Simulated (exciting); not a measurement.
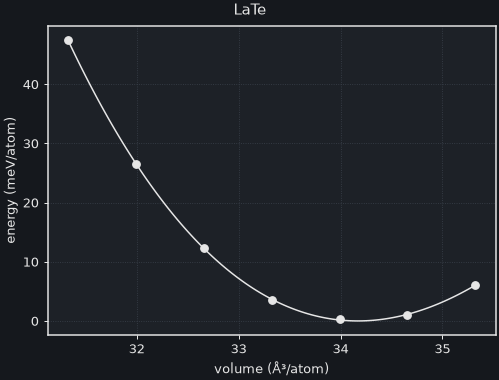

The plot gives the computed energy against volume for LaTe, space group Fm-3m (No. 225).

Structure:
```
CELL_PARAMETERS angstrom
0.00000 3.21800 3.21800
3.21800 0.00000 3.21800
3.21800 3.21800 0.00000
ATOMIC_POSITIONS crystal
La 0.00000 0.00000 0.00000
Te 0.50000 0.50000 0.50000
```

How it was computed, with exciting sodium: all-electron LAPW DFT, no spin polarisation; energies at scaled volumes of the given cell, shape and fractions fixed, counted from the fit's minimum, third-order Birch-Murnaghan fit. Level: PBE.

```json
{"setting": "k mesh", "value": "7×7×7"}
{"setting": "occupations", "value": "Fermi–Dirac"}
{"setting": "smearing width", "value": "0.05 eV"}
{"setting": "potentials", "value": "all electron LAPW+lo, shipped species files"}
{"setting": "program settings", "value": "rgkmax 9.5"}
```

This calculation gives: equilibrium volume 34.17 Å³/atom and bulk modulus 53.4 GPa.

Now Te is replaced by S on all its sites, which gives LaS in the same structure. Predict the effect.

The equilibrium volume falls from 34.17 to 25.48 Å³/atom (−25 %) and the bulk modulus rises from 53.4 to 81.2 GPa (+52 %).

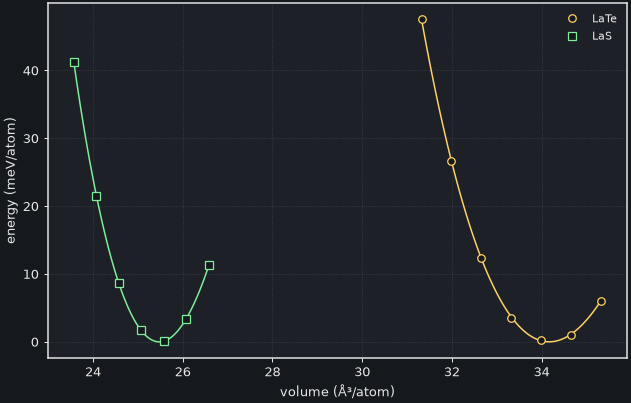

The two results together.

V0 and the bulk modulus come from third-order Birch–Murnaghan fits.

Cost: 14 of the runs behind this (PBE equation of state; inputs of 2 atoms) needed 69 s to 5.2 min of wall time each (median 84 s), on one thread of AMD EPYC 9R45 (Zen 5) or Arm Neoverse V2. Launch command: `OMP_NUM_THREADS=1 exciting_smp`. The hosts were shared with other jobs.
